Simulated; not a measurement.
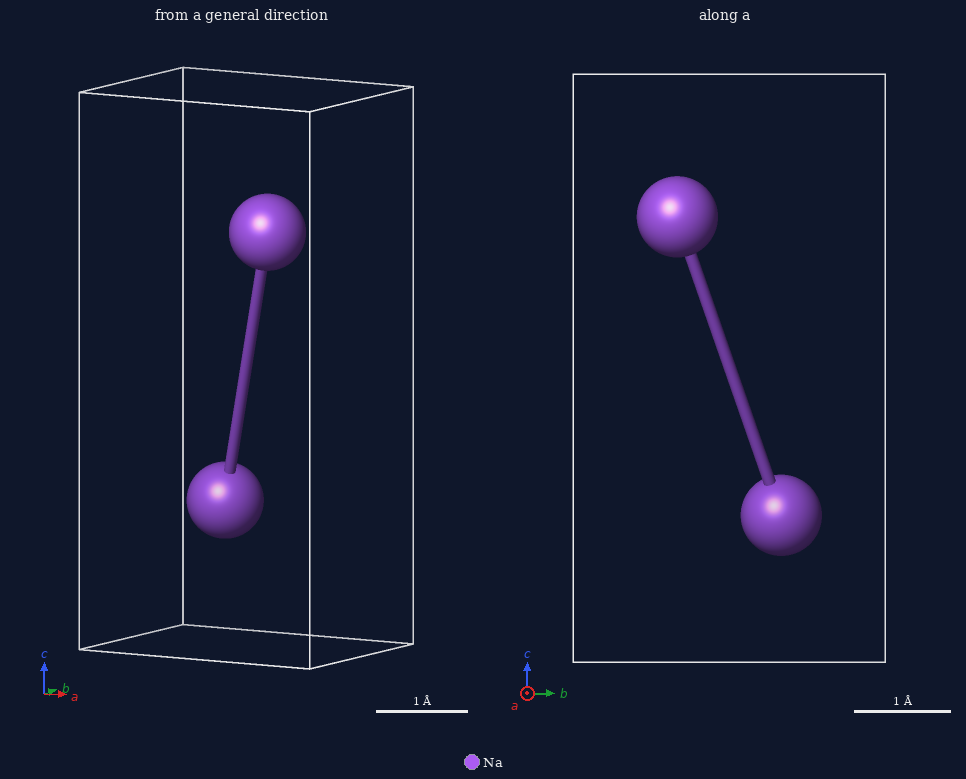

This ball-and-stick model is shown from a general direction and along the a axis. The lines enclose the unit cell; boundary atoms appear with their images.

Size of the cell: a = 3.77 Å, b = 3.77 Å, c = 6.15 Å, α = 90.00°, β = 90.00°, γ = 120.00°.

Count the atoms in the cell.

2 (sodium), counting shared atoms by their share.

What is the topology of the bonding, in broad terms?

The bonds build a three-dimensional framework.

What pseudo-symmetry does the cell have?

Strictly the space group is P-3m1 (No. 164, within 0.01 Å). It is a distorted form of a primitive hexagonal structure, space group P6_3/mmc (No. 194) within 0.25 Å: hexagonal close-packed (Mg type).

It goes back to a measured structure from the Crystallography Open Database. The cell was then strained or its atoms displaced on purpose. It went into a calculation with the program.

The PBEsol single point behind this (2 atoms in its input) took 8.4 s of wall time on one thread (processor not recorded). The command was `dft run input.yaml --threads 1 --pin off --max-ram 1331MiB --backend cpu --events-out ev --progress --plain --runs-dir out`. The program was a development build.
